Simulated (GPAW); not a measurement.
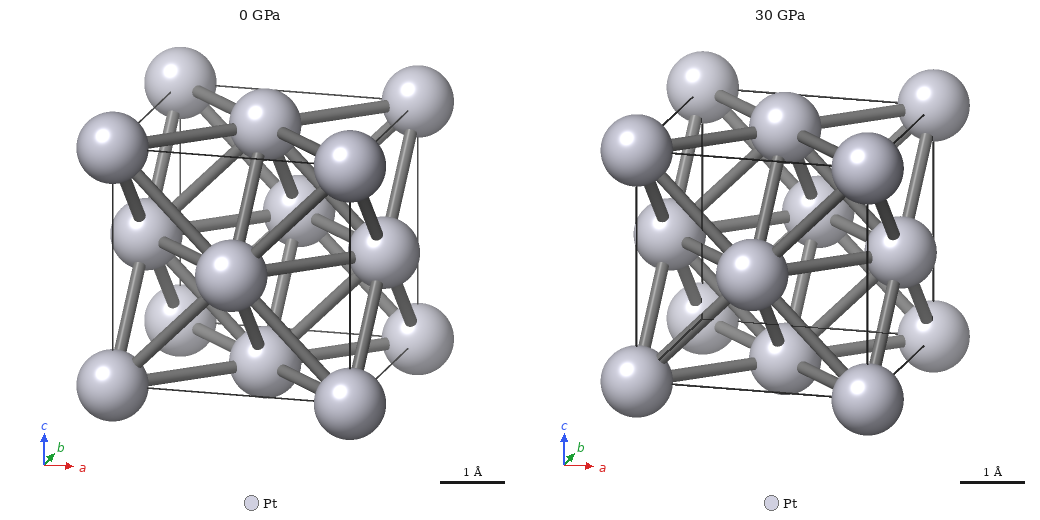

Pt, face-centred cubic (Cu type), space group Fm-3m (No. 225), relaxed (cell and atoms) under a series of hydrostatic pressures; the conventional cell is drawn at the lowest and the highest, to one scale (sticks follow a distance rule). The start was a structure as deposited in the Crystallography Open Database.

Alike in all runs: GPAW 26.7.0; functional PBEsol; potentials PAW data sets generated in the run's folder for this functional; cutoff 600 eV; k mesh 12 × 12 × 12 on the run's cell of 1 atom; occupations fermi-dirac, width 0.05 eV; no spin polarisation; no spin-orbit coupling.

```tsv
pressure (GPa)	volume (Å³/atom)	a (Å)
0.1	15.024	3.917
2.0	14.927	3.909
5.0	14.781	3.896
9.8	14.558	3.876
20.0	?	?
29.9	13.812	3.809
```

> Fit a third-order Birch-Murnaghan equation to the rows given and use it to fill in the volume that is left out.

The fit gives V0 = 15.03 Å³/atom, B0 = 284 GPa and B0′ = 5.2, which puts the volume at 20.0 GPa at 14.15 Å³/atom. The run gave volume 14.153 Å³/atom; a 3.840 Å.

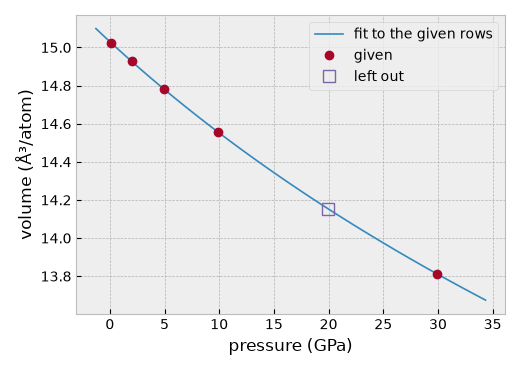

Volume against pressure, with the fit. The structure was kept in its own symmetry, so a change to another phase within this range wouldn't be seen.

Caveat: later steps reuse the first step's grids; spin-orbit coupling is left out, which matters for Pt, if less for volumes and forces than for levels.

Time and hardware: 6 timed runs behind this (PBEsol cell relaxation) needed 21 to 38 s of wall time each (median 31 s), on one thread of Arm Neoverse V1. The hosts were shared with other jobs.
